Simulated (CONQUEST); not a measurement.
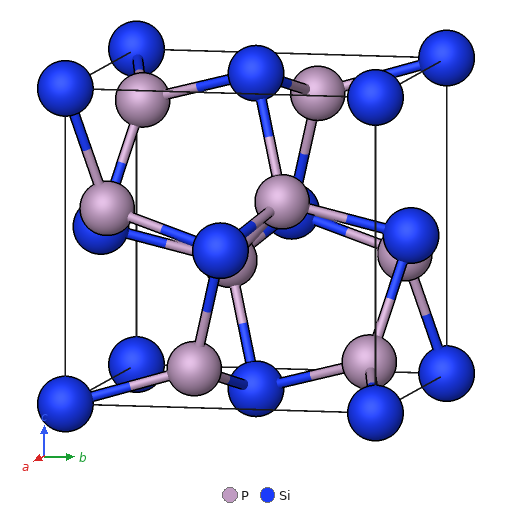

System: SiP₂, space group Pa-3 (No. 205). The picture shows the conventional cell.

The given structure:
```yaml
crystal:
  lattice:
    - [5.68100, 0.00000, 0.00000]
    - [0.00000, 5.68100, 0.00000]
    - [0.00000, 0.00000, 5.68100]
  atoms:
    - { symbol: P, position: [0.89047, 0.10953, 0.60953] }
    - { symbol: P, position: [0.39047, 0.89047, 0.89047] }
    - { symbol: P, position: [0.10953, 0.39047, 0.10953] }
    - { symbol: P, position: [0.60953, 0.60953, 0.39047] }
    - { symbol: P, position: [0.10953, 0.89047, 0.39047] }
    - { symbol: P, position: [0.60953, 0.10953, 0.10953] }
    - { symbol: P, position: [0.89047, 0.60953, 0.89047] }
    - { symbol: P, position: [0.39047, 0.39047, 0.60953] }
    - { symbol: Si, position: [0.50000, 0.50000, 0.00000] }
    - { symbol: Si, position: [0.00000, 0.50000, 0.50000] }
    - { symbol: Si, position: [0.50000, 0.00000, 0.50000] }
    - { symbol: Si, position: [0.00000, 0.00000, 0.00000] }
```

How it was computed, with CONQUEST 1.3: DFT in numerical atomic orbitals with pseudopotentials, no spin polarisation; energies at scaled volumes of the given cell, shape and fractions fixed, counted from the fit's minimum, third-order Birch-Murnaghan fit. Level: PBEsol.

k mesh 5×5×5; occupations Fermi–Dirac; smearing width 0.05 eV; potentials PseudoDojo NC PBEsol; program settings basis DZP, grid points 60,60,60.

Predict the energy and pressure against volume. The volume takes the values 14.36, 14.67, 14.97, 15.28, 15.58, 15.89, 16.20 Å³/atom.

A third-order Birch–Murnaghan fit gives V0 = 15.63 Å³/atom, B0 = 124 GPa and B′ = 4.5. The energy is 46.71 meV/atom at volume 14.36 Å³/atom and 7.31 meV/atom at 16.20 Å³/atom; the lowest computed point is at volume 15.58 Å³/atom (0.01 meV/atom). The pressure falls from 12.71 GPa at volume 14.36 Å³/atom to −4.02 GPa at 16.20 Å³/atom, and changes sign near 15.64 Å³/atom.

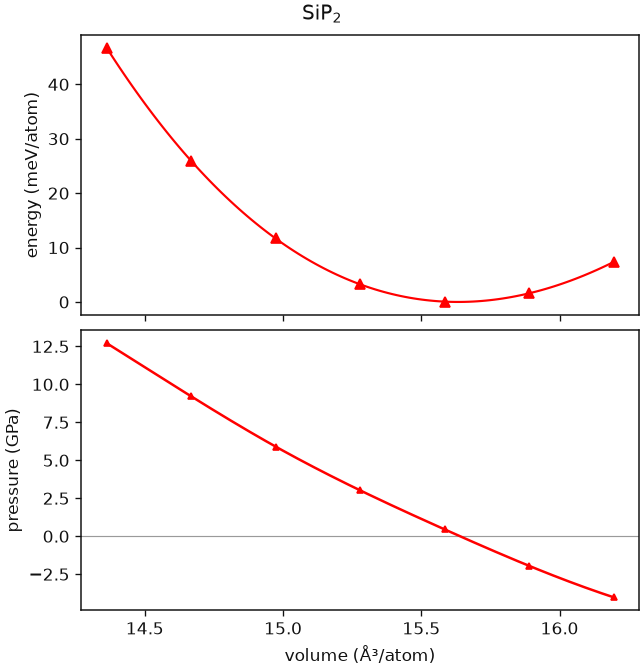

Caveats: the atomic fractions, and in a volume scan the shape, are frozen while scaling, which makes layered, chain and framework solids too stiff.

The PBEsol equation of state behind this took 19 min of wall time on one thread of AMD EPYC 7R43 (Zen 3). The host was shared, so the time is rough.
